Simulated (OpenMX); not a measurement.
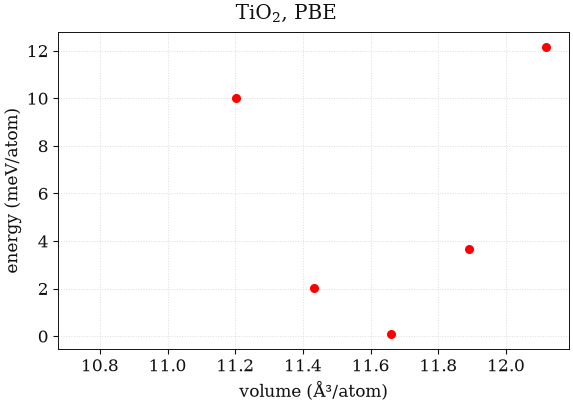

The picture above shows the energy against volume for TiO₂, space group Pnma (No. 62).

Starting cell:
```xyz
12
Lattice="9.4590 0.0000 0.0000 0.0000 2.9585 0.0000 0.0000 0.0000 4.9022" Properties=species:S:1:pos:R:3 pbc="T T T"
Ti    6.0244    0.7396    2.7679
Ti    3.4346    2.2189    2.1343
Ti    8.1641    2.2189    0.3168
Ti    1.2949    0.7396    4.5854
O     4.4684    0.7396    1.4295
O     4.9906    2.2189    3.4727
O     0.2611    2.2189    3.8806
O     9.1979    0.7396    1.0216
O     7.2484    0.7396    4.2330
O     2.2106    2.2189    0.6692
O     6.9401    2.2189    1.7819
O     2.5189    0.7396    3.1203
```

Computed with OpenMX 3.8.5: DFT in numerical atomic orbitals with pseudopotentials, no spin polarisation; energies at scaled volumes of the given cell, shape and fractions fixed, counted from the fit's minimum, third-order Birch-Murnaghan fit. Level: PBE.

- k mesh: 3×9×7
- occupations: Fermi–Dirac
- smearing width: 0.05 eV
- potentials: OpenMX 2013 PBE set
- program settings: basis quick, basis files Ti Ti7.0-s2p2d1, basis files O O6.0-s2p2, grid cutoff 5442.28 eV, grid points 112-36-60

The points at volume 10.75 Å³/atom and 10.97 Å³/atom are left out of the plot. What values does the calculation give there?

```csv
volume (Å³/atom),energy (meV/atom)
10.75,47.20
10.97,24.83
```

Limits of the calculation: one d function on a transition metal; the atomic fractions, and in a volume scan the shape, are frozen while scaling, which makes layered, chain and framework solids too stiff.

Run times: 7 of the runs behind this (PBE single point; inputs of 12 atoms) took 3.3 to 3.8 min of wall time each (median 3.5 min), on one thread of Arm Neoverse V2. Launch command: `openmx TiO2.dat -nt 1 > TiO2.std`. The hosts were shared, so the times are rough.
